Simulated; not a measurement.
**TiAl2: density, localisation and related maps**

Input file:

```
crystal:
  lattice:
    - [-1.9676997194, 1.9676997194, 12.0534460229]
    - [1.9676997194, -1.9676997194, 12.0534460229]
    - [1.9676997194, 1.9676997194, -12.0534460229]
  atoms:
    - { symbol: Ti, position: [0.6720102533, 0.1720102533, 0.5] }
    - { symbol: Ti, position: [0.9220102533, 0.9220102533, 0.0] }
    - { symbol: Ti, position: [0.8279897467, 0.3279897467, 0.5] }
    - { symbol: Ti, position: [0.0779897467, 0.0779897467, 0.0] }
    - { symbol: Al, position: [0.4135357815, 0.4135357815, 0.0] }
    - { symbol: Al, position: [0.2501037194, 0.2501037194, 0.0] }
    - { symbol: Al, position: [0.7498962806, 0.7498962806, 0.0] }
    - { symbol: Al, position: [0.3364642185, 0.8364642185, 0.5] }
    - { symbol: Al, position: [0.1635357815, 0.6635357815, 0.5] }
    - { symbol: Al, position: [0.4998962806, 0.9998962806, 0.5] }
    - { symbol: Al, position: [0.0001037194, 0.5001037194, 0.5] }
    - { symbol: Al, position: [0.5864642185, 0.5864642185, 0.0] }
basis:
  ecutwfc: 420
kpoints:
  mp_grid: { grid: [12, 12, 12] }
hamiltonian:
  xc: pbesol
scf:
  occupations: { method: fermi_dirac, width: 0.15 }
output:
  forces: true
  stress: true
  eigenvalues: true
  write_density: true
  write_potential: true
  elf: true
  volumetric_format: npy
relax:
  adjacent_minimum: "off"
  f_tol: 0.001
  max_steps: 60
  cell: { stress_tol: 0.01 }
```

Command:

```sh
dft run input.yaml --threads 4 --pin off --max-ram 12288MiB --backend cpu --events-out ev --progress --plain --runs-dir out
```

Below, planes, directions and counts refer to the conventional cell (a = 3.94 Å, b = 3.94 Å, c = 24.14 Å, α = 90.00°, β = 90.00°, γ = 90.00°).

The fields are those of the run's last geometry, not of the input's.

Space group I4₁/amd; a cell that goes back to a database of computed crystals (as listed there, or changed since), not necessarily the ambient phase; computed without spin polarisation.

All numbers below come from an electronic-structure code, DFT PBEsol, scalar-relativistic, plane waves, PAW.

Core electrons are frozen (PAW), and the valence fields are smoothed inside the atomic spheres.

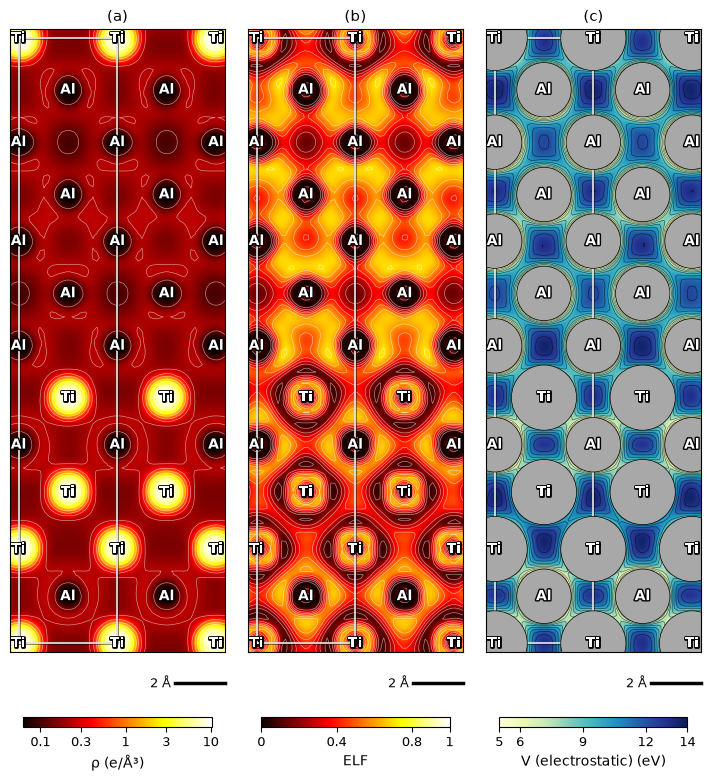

Figure 1. (a) valence pseudo-density; (b) ELF; (c) electrostatic potential energy of an electron on the (010) plane of the conventional cell. Grey discs cover the atomic cores in the potential map.

> Describe what can be read from this map.

- The section cuts through Ti and Al sites.
- Al–Al (2.71 Å): ρ at the midpoint is about 0.24 e/Å³; the ELF peaks at about 0.70 between the atoms.
- Ti–Al (2.72 Å): ρ is about 0.22 e/Å³ halfway; the ELF is about 0.30 at the midpoint.
- Ti–Ti (3.00 Å): ρ is about 0.19 e/Å³ halfway; the ELF is about 0.35 at the midpoint.
- Ti–Al (2.85 Å): ρ at the midpoint is about 0.21 e/Å³; the ELF is about 0.40 at the midpoint.
- Al–Al (2.87 Å): the density is about 0.22 e/Å³ at the midpoint; the ELF peaks at about 0.70 between the atoms.
- Between the atoms the lowest density in this plane is 0.1 e/Å³.
- The features right at Ti lie inside the PAW spheres, where the map follows smoothed inner orbitals and isn't to be read closely.
- Outside the cores the potential energy rises away from the atoms and is highest about 1.9 Å from the nearest atoms; its zero is arbitrary.

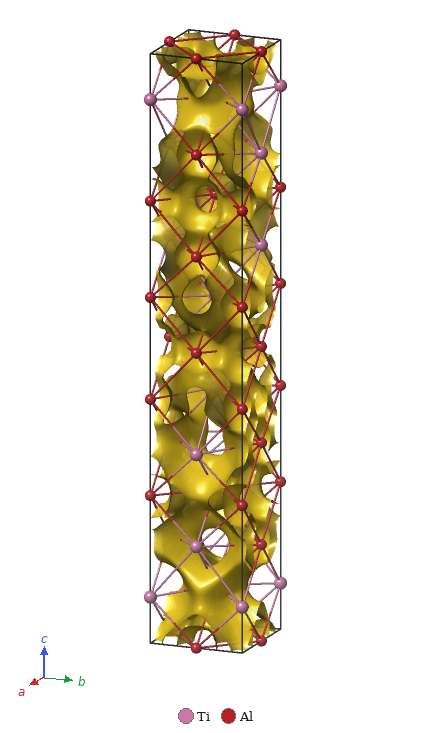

Figure 2. Isosurface of the ELF at 0.55 (yellow), seen slightly off an axis. Core shells and regions of very low density are left out. Sticks mark near contacts.

> Where are the electrons localised?

The ELF exceeds this value in one network that runs through the whole crystal, counted in one cell of 24 atoms. Any copies at cell faces, edges or corners count once.

> Does the calculation make it a metal, or give it a gap?

It is metallic or semimetallic at this level of theory: no gap opens.

Time and hardware: a run of the PBEsol cell relaxation behind this (12 atoms in its input) needed 2.2 min of wall time on 4 threads of Arm Neoverse V1, with a peak memory of 1.4 GiB. The host was shared, so the time is rough. The program was a development build.
